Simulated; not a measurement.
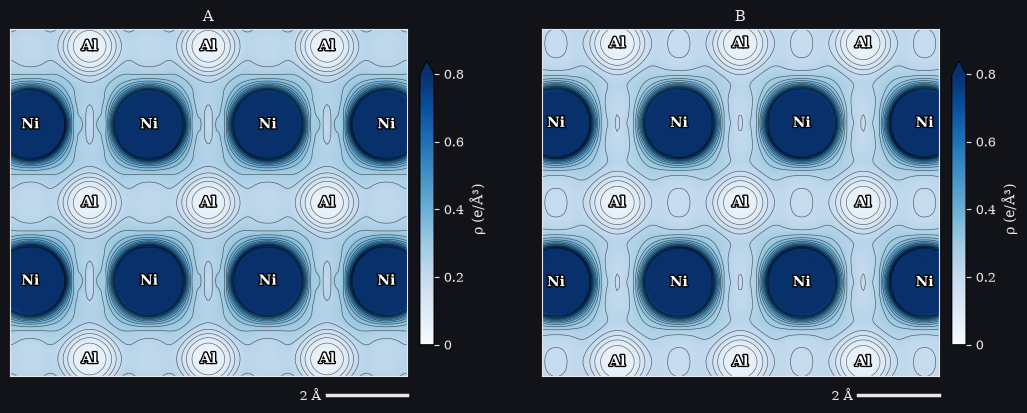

AlNi. The valence pseudo-density of two cells that differ in size and shape, on the (101̄) plane of each (indices in the axes of the calculation cell), at one length scale and on one colour scale: B has 12.1 Å³ an atom and A 11.3.

Space group Pmmm; a point of a scan over the structure, not its minimum; a cell that goes back to a database of computed crystals (as listed there, or changed since), not necessarily the ambient phase; computed without spin polarisation; PAW files of the earlier set (soft_1).

Level of theory: DFT PBEsol, scalar-relativistic, plane waves, PAW.

In a PAW calculation such maps are meaningful between the atoms, not at the nuclei.

The larger cell:

```
CELL_PARAMETERS angstrom
1.94702 -1.94697 0.00000
2.16935 2.16930 0.00000
0.00000 0.00000 2.86887
ATOMIC_POSITIONS crystal
Al 0.00000 0.00000 0.00000
Ni 0.50000 0.50000 0.50000
```

The smaller cell: a = 2.649 Å, b = 2.963 Å, c = 2.869 Å, α = 90.00°, β = 90.00°, γ = 90.00°.

> What does the compression do to the bonding and the properties?

From the larger cell to the smaller, the shortest Al–Ni contact goes from 2.51 to 2.45 Å, and the density at its midpoint from 0.29 to 0.32 e/Å³; the pressure goes from −4.9 to 8 GPa.

Of two timed runs behind this (PBEsol single point; inputs of 2 atoms), the shorter took 34 s of wall time and the longer 35 s, on 2 threads of Arm Neoverse N1. Launch command: `dft run input.yaml --threads 2 --pin off --max-ram 4096MiB --backend cpu --events-out ev --progress --plain --runs-dir out`. The hosts were shared, so the times are rough. The program was a development build.
